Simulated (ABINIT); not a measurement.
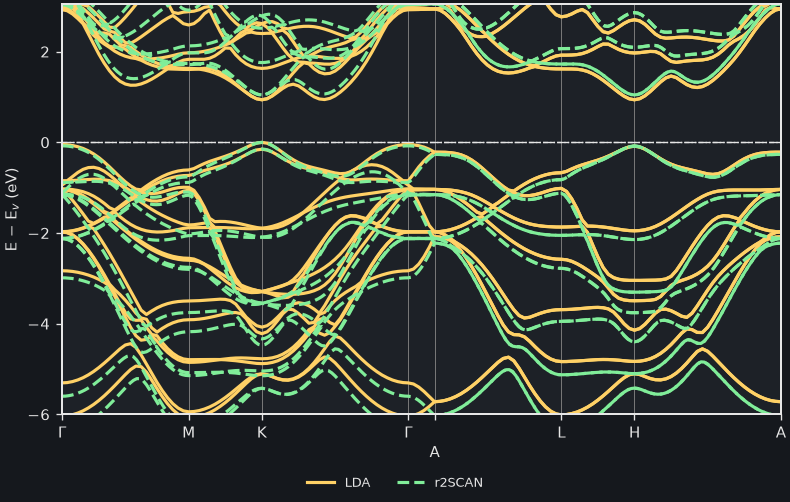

Band structures of WTe₂, space group P6_3/mmc (No. 194), 6 atoms in the cell (a = 3.562 Å, c = 14.847 Å (hexagonal axes)), by two methods on the same cell. Each is counted from its own valence-band top.

Q: What changes from one method to the other?

A: LDA gives a gap of 0.94 eV along the path and r2SCAN gives a gap of 1.05 eV along the path.

Settings. LDA: JTH PAW LDA v2.0, no spin polarisation, no spin-orbit coupling, 9×9×2 k mesh, 435 eV cutoff, Fermi-Dirac smearing of 0.05 eV (ABINIT 10.8.3 (patched build)). r2SCAN: JTH PAW PBE v2.0, no spin polarisation, no spin-orbit coupling, 9×9×2 k mesh, 517 eV cutoff, Fermi-Dirac smearing of 0.05 eV (ABINIT 10.8.3 (patched build)).

Bands are joined in order of energy. The cell is at −4 GPa in LDA and 1 GPa in r2SCAN. Spin-orbit coupling is left out, which matters for W and Te. LDA, GGA and most meta-GGA functionals understate gaps. The usual form of WTe2 is orthorhombic (Td). r2SCAN: the PAW data sets were made with another functional.

Wall times with 6 atoms in the input: LDA band structure, 9.4 min on one thread of Arm Neoverse V1; r2SCAN band structure, 12 min on 4 MPI ranks of Arm Neoverse V2. The times give a sense of scale, and aren't a controlled comparison. The hosts were shared, so the times are rough.
